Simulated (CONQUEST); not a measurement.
## TiO$_{2}$: single-point calculation

- system: TiO$_{2}$ (I4₁/amd, 12 atoms in the cell)
- method: Kohn-Sham DFT of a periodic cell, PBE, PseudoDojo NC PBE, no spin polarisation (CONQUEST 1.3)

The structure derives from an entry of the Crystallography Open Database.

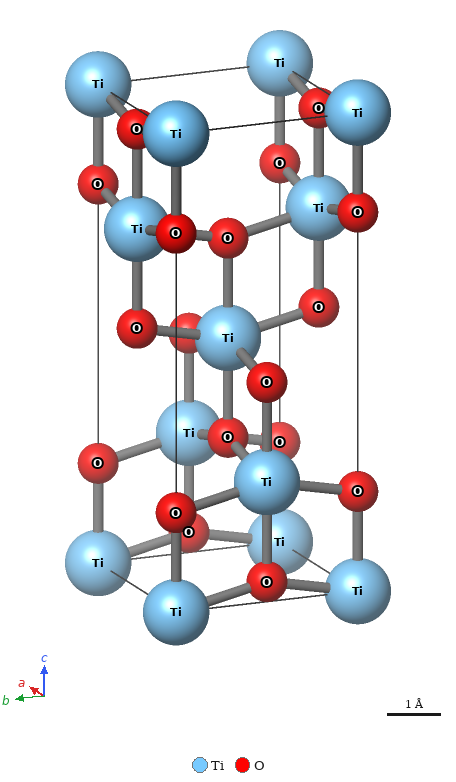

Figure 1. The structure as given in the input (ball-and-stick view of the cell of the calculation, seen at an oblique angle).

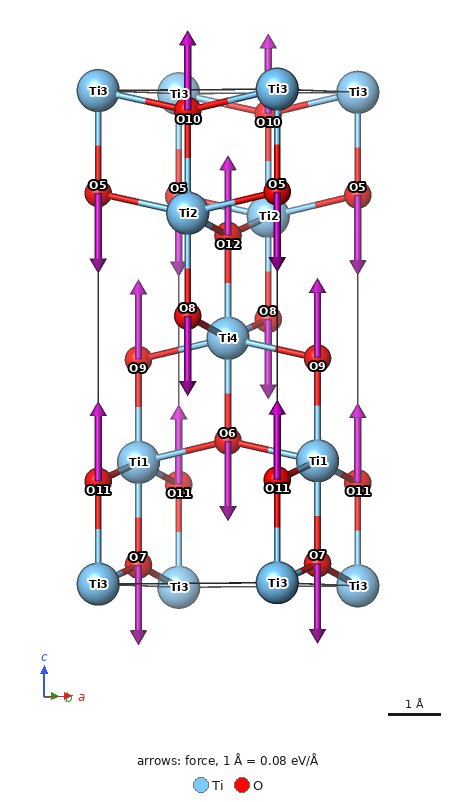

Figure 2. Forces on the atoms as pink arrows (ball-and-stick view of the cell of the calculation, seen at an oblique angle; atoms are numbered from 1 in the order of the input). The largest act on all 8 O atoms (0.12 eV/Å). The geometry is not a stationary point of this energy.

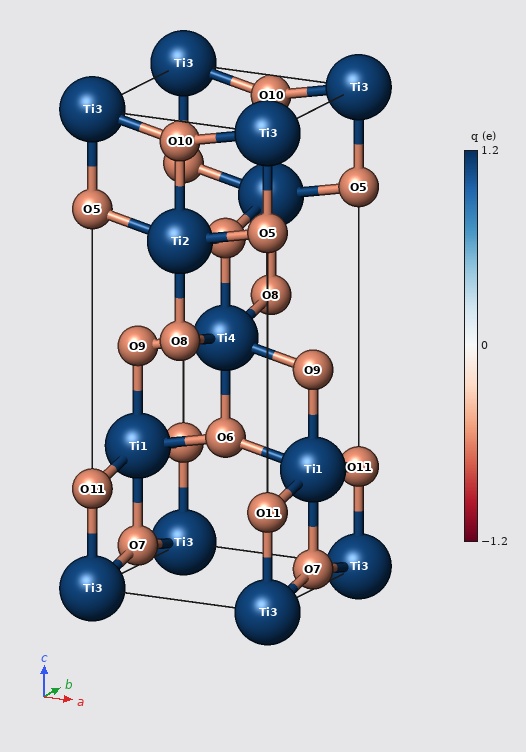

Figure 3. Mulliken charges, as the colour of each atom (ball-and-stick view of the cell of the calculation, seen at an oblique angle; atoms are numbered from 1 in the order of the input). By element: Ti +1.10 and O −0.55 e.

The input that produced these results follows, with the program's output.

Input file:
```
IO.Title TiO2
IO.Coordinates coords.dat
IO.FractionalAtomicCoords T
IO.Iprint 2
IO.Iprint_init 1
General.NumberOfSpecies 2
General.PseudopotentialType hamann
AtomMove.TypeOfRun static
AtomMove.FullStress T
Grid.GridCutoff 150
DM.SolutionMethod diagon
Diag.MPMesh T
Diag.GammaCentred T
Diag.MPMeshX 9
Diag.MPMeshY 9
Diag.MPMeshZ 4
Diag.kT 0.00183747
minE.SCTolerance 1e-6
SC.MaxIters 100
IO.AtomChargeOutput T
%block ChemicalSpeciesLabel
1 47.880 Ti
2 16.000 O
%endblock
```

Run as:
```bash
Conquest
```

What the program printed:
```
Simulation cell dimensions:     7.1511 a0 x     7.1511 a0 x    17.9800 a0

      Atomic coordinates (a0)
         Atom         X         Y         Z  Species
            1    0.0000    3.5756    4.4950        1
            2    3.5756    0.0000   13.4850        1
            3    0.0000    0.0000    0.0000        1
            4    3.5756    3.5756    8.9900        1
            5    0.0000    0.0000   14.2384        2
            6    3.5756    3.5756    5.2484        2
            7    0.0000    3.5756    0.7534        2
            8    3.5756    0.0000    9.7434        2
            9    0.0000    3.5756    8.2366        2
           10    3.5756    0.0000   17.2266        2
           11    0.0000    0.0000    3.7416        2
           12    3.5756    3.5756   12.7316        2

         Monkhorst-Pack mesh:   9 x   9 x   4 gamma-centred
        This calculation includes non-local pseudopotentials,
         with a maximum core radius of      8.22691935

    Job title: TiO2
    Job to be run: static calculation

    Ground state search:
      Support functions represented with PAO basis
      1:1 PAO to SF mapping
      Non-spin-polarised electrons
      Solving for the K matrix using diagonalisation
      Using Fermi-Dirac smearing

    Integration grid size:     40 x   40 x  100

    Integration grid spacing:  0.179 a0 x 0.179 a0 x 0.180 a0

    Number of species:  2
    --------------------------------------------------------
    |   #  mass (au)  Charge (e)  SF Rad (a0)  NSF  Label  |
    --------------------------------------------------------
    |   1     47.880      12.000        8.451   13  Ti     |
    |   2     16.000       6.000        5.214    9  O      |
    --------------------------------------------------------
          SCF tolerance:                 0.00000100
          SCF iterations:               100

    The functional used will be GGA PBE96

           radial cut-off to be used is taken to be max PAO cut-off radius for this species:    8.226919

           greatest ang. mom. for making density from PAOs:  2

           radial cut-off to be used is taken to be max PAO cut-off radius for this species:    4.914330

           greatest ang. mom. for making density from PAOs:  2
    Minimum blocs/proc is     2500. Maximum blocs/proc is     2500
    set_atom_dens: In set_atomic_density, electrons :      96.000000000000
 matrix_size & matrix_size_padH =          124         124

    Screened ion int: energy:    -286.347752171466 Ha

    new_SC_potl: Starting.  Tolerance:  0.10000E-05

    PulayMixSC: Starting Pulay mixing, A_up =  0.500 A_dn =  0.500
    PulayMixSC: Spin non-polarised calculation.
          Harris-Foulkes Energy            :      -370.886513731929654 Ha
          (TS=0 as O(N) or entropic contribution is negligible)
          DFT Total Energy                 :      -368.731749744033948 Ha
          Total number of electrons        :        95.999999999999474
    PulayMixSC: Pulay iteration     1 residual:              0.72686E-02
          Harris-Foulkes Energy            :      -370.987699975020121 Ha
          GroundState Energy (E-(1/2)TS)   :      -370.988786371904325 Ha
          Free Energy (E-TS)               :      -370.989872768788530 Ha
          DFT Total Energy                 :      -362.606615428394889 Ha
          Total number of electrons        :        96.000017202854508
    PulayMixSC: Pulay iteration     2 residual:              0.13782E-01
          Harris-Foulkes Energy            :      -370.353857404888629 Ha
          (TS=0 as O(N) or entropic contribution is negligible)
          DFT Total Energy                 :      -369.877159227954792 Ha
          Total number of electrons        :        96.000023697498492
    PulayMixSC: Pulay iteration     3 residual:              0.32508E-02
          Harris-Foulkes Energy            :      -370.253329900948529 Ha
          (TS=0 as O(N) or entropic contribution is negligible)
          DFT Total Energy                 :      -370.165515436577948 Ha
          Total number of electrons        :        96.000031512134370
    PulayMixSC: Pulay iteration     4 residual:              0.14264E-02
          Harris-Foulkes Energy            :      -370.233026953327112 Ha
          (TS=0 as O(N) or entropic contribution is negligible)
          DFT Total Energy                 :      -370.229030993585184 Ha
          Total number of electrons        :        96.000041175710592
    PulayMixSC: Pulay iteration     5 residual:              0.28933E-03
          Harris-Foulkes Energy            :      -370.232338441851539 Ha
          (TS=0 as O(N) or entropic contribution is negligible)
          DFT Total Energy                 :      -370.230511735720256 Ha
          Total number of electrons        :        96.000043955079548
    PulayMixSC: Pulay iteration     6 residual:              0.19789E-03
          Harris-Foulkes Energy            :      -370.231952420612856 Ha
          (TS=0 as O(N) or entropic contribution is negligible)
          DFT Total Energy                 :      -370.231951838860311 Ha
          Total number of electrons        :        96.000043635967288
    PulayMixSC: Pulay iteration     7 residual:              0.45392E-05
          Harris-Foulkes Energy            :      -370.231952660097363 Ha
          (TS=0 as O(N) or entropic contribution is negligible)
          DFT Total Energy                 :      -370.231950613766173 Ha
          Total number of electrons        :        96.000043614140381
    PulayMixSC: Pulay iteration     8 residual:              0.65505E-05
          Harris-Foulkes Energy            :      -370.231952206093013 Ha
          (TS=0 as O(N) or entropic contribution is negligible)
          DFT Total Energy                 :      -370.231952205513437 Ha
          Total number of electrons        :        96.000043601109553
    PulayMixSC: Pulay iteration     9 residual:              0.24076E-06
    PulayMixSC: Reached SCF tolerance of  0.24076E-06 after      9 iterations
      | Number of electrons      =        96.000044
      |* band energy as 2Tr[K.H] =       -90.472947122943609 Ha
      |  screened ion-ion energy =      -286.347752171465686 Ha
      |  Ha correction           =        -1.450029626189653 Ha
      |  XC correction           =         8.038759461353161 Ha
      |* Harris-Foulkes energy   =      -370.231952206093013 Ha
      |* DFT total energy        =      -370.231952205513437 Ha
      |  estimated accuracy      =        -0.000000000579575 Ha

    force: Forces on atoms (Ha/a0)
    force:  Atom   X              Y              Z
    force:     1   0.0000000000   0.0000000000   0.0000000000
    force:     2   0.0000000000   0.0000000000  -0.0000000000
    force:     3  -0.0000000000   0.0000000000  -0.0000000000
    force:     4   0.0000000000   0.0000000000   0.0000000000
    force:     5   0.0000000000   0.0000000000  -0.0024120887
    force:     6  -0.0000000000   0.0000000000  -0.0024120887
    force:     7  -0.0000000000   0.0000000000  -0.0024120887
    force:     8   0.0000000000  -0.0000000000  -0.0024120887
    force:     9  -0.0000000000   0.0000000000   0.0024120887
    force:    10   0.0000000000   0.0000000000   0.0024120887
    force:    11   0.0000000000   0.0000000000   0.0024120887
    force:    12   0.0000000000   0.0000000000   0.0024120887

    force: Maximum force :        0.00241209(Ha/a0) on atom         7 in z direction
    force: Force Residual:        0.00196946 Ha/a0
    force: Total stress:         -8.59709016     0.00000000    -0.00000000 GPa
                             0.00000000    -8.59709016     0.00000000
                             0.00000000     0.00000000    -9.18070030
    force: Average pressure:      8.79162687 GPa

    force: Finished force
    get_E_and_F: Change in energy during last step of electronic optimisation:  0.45400E-06

    BIBLIOGRAPHY: Please consider citing the following references in the conquest.bib file

    CONQUEST:         Bowler2002pt, Miyazaki2004, Nakata2020
    Basis:            Bowler2019
    DM:               Bowler:2006xr
    Pseudopotentials: Hamann2013, Bowler2019
    XC functional:    Perdew1996
```

File coords.dat:
```
    7.1511016008     0.0000000000     0.0000000000
    0.0000000000     7.1511016008     0.0000000000
    0.0000000000     0.0000000000    17.9799881854
12
  0.0000000000   0.5000000000   0.2500000000 1 T T T
  0.5000000000   0.0000000000   0.7500000000 1 T T T
  0.0000000000   0.0000000000   0.0000000000 1 T T T
  0.5000000000   0.5000000000   0.5000000000 1 T T T
  0.0000000000   0.0000000000   0.7919000000 2 T T T
  0.5000000000   0.5000000000   0.2919000000 2 T T T
  0.0000000000   0.5000000000   0.0419000000 2 T T T
  0.5000000000   0.0000000000   0.5419000000 2 T T T
  0.0000000000   0.5000000000   0.4581000000 2 T T T
  0.5000000000   0.0000000000   0.9581000000 2 T T T
  0.0000000000   0.0000000000   0.2081000000 2 T T T
  0.5000000000   0.5000000000   0.7081000000 2 T T T
```

Summary:

| quantity | value |
| --- | --- |
| outcome | converged |
| space group (tolerance 0.01 Å) | I4₁/amd (141) |
| electrons treated | 96 |
| free energy | −10074.5247 eV |
| Fermi energy | −8.012 eV |
| gap on the k-point mesh | 1.80 eV |
| pressure | 8.79 GPa |
| largest force (length of the vector) | 0.124 eV/Å |
| hardware | 1 thread of Intel Xeon (Sapphire Rapids), 64 GiB of memory available, shared host |
| wall time | 3.4 min |
| peak memory | 1.2 GiB |

Remarks:

Points of doubt noted for this run: small atomic basis. The cell is under a pressure of 8.8 GPa at this level, so it is not at its volume of zero pressure.
